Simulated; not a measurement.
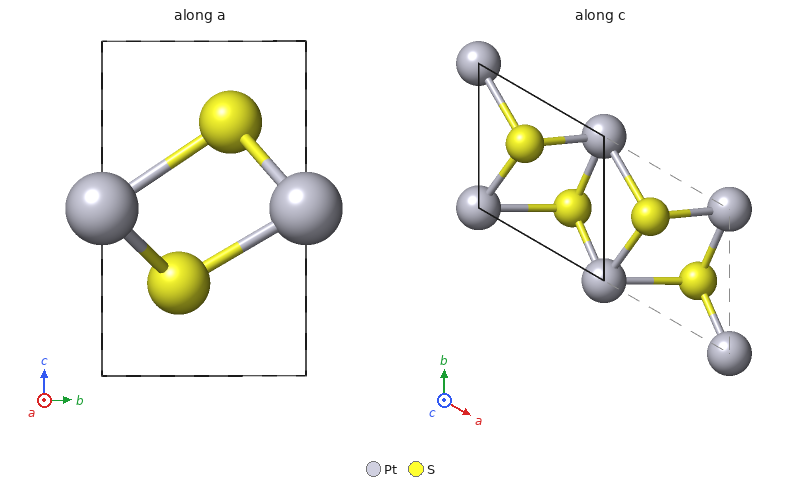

Shown here is a ball-and-stick view of the crystal, taken along the a axis and along the c axis. The solid frame is a single unit cell within a 2×1×1 block.

PtS₂, a = 3.71 Å, b = 3.69 Å, c = 5.23 Å, α = 90.01°, β = 89.94°, γ = 120.15°.

Setup: unnamed code, DFT PBE, scalar-relativistic, plane waves, PAW; 420 eV cutoff, a 12×12×8 k-point mesh, Gaussian smearing of 0.05 eV, no spin polarisation.

### Predict the gap.

A semiconductor at this level, with a gap of 0.44 eV on the k-mesh (the true edges may lie between mesh points, so the gap can be somewhat smaller).

### What is the computed pressure?

The computed pressure is -5.3 GPa (stretched: it would shrink). The stress isn't hydrostatic: its largest component is 8.1 GPa in size.

It derives from a structure as deposited in the Crystallography Open Database. The cell was then strained or its atoms displaced on purpose. It was the input of a calculation with the program.

At this level of theory the cell isn't at rest (stretched, at -5 GPa and force components up to 1.9 eV/Å), so its distances can differ from those at equilibrium, the more so the softer the solid.

The PBE single point behind this (3 atoms in its input) needed 2.1 min of wall time on one thread (processor not recorded). Command: `dft run input.yaml --threads 1 --pin off --max-ram 1331MiB --backend cpu --events-out ev --progress --plain --runs-dir out`. The program was a development build.
